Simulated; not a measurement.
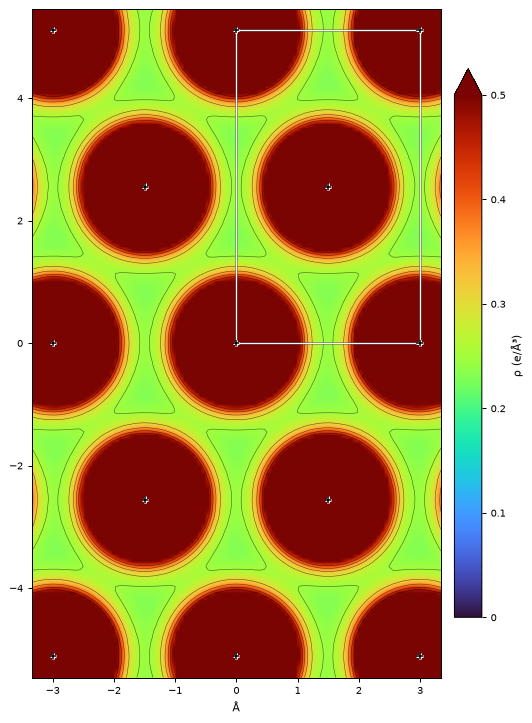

The valence charge density (pseudo) on a plane through atoms (crosses mark nuclei in the plane).

Theory: DFT PBEsol, scalar-relativistic, plane waves, PAW.

Candidates:
A. YSb, a = 6.12 Å, b = 6.12 Å, c = 6.12 Å, α = 90.00°, β = 90.00°, γ = 90.00°. Space group Fm-3m.
B. YMn2, a = 6.90 Å, b = 6.90 Å, c = 6.90 Å, α = 90.00°, β = 90.00°, γ = 90.00°. Space group Fd-3m; changed on purpose from its base cell (volume × 0.91); computed pressure about 17 GPa in this cell; spin-polarised.
C. Nb, a = 2.99 Å, b = 2.99 Å, c = 4.15 Å, α = 90.00°, β = 90.00°, γ = 90.00°. Space group I4/mmm; changed on purpose from its base cell (strain -0.0200 x Voigt [0, 0, 1, 0, 0, 0], atoms carried along); computed pressure about −4 GPa in this cell; computed without spin polarisation.

### Which system is this?

Candidate C: Nb on the (101) plane of the conventional cell, which holds Nb. Nb–Nb (2.96 Å): ρ at the midpoint is about 0.26 e/Å³.

Cost: 3 timed runs behind this (PBEsol single point) took 11 to 61 s of wall time each, on one thread of Arm Neoverse V1 or Arm Neoverse V2. The hosts were shared, and the program was a development build.
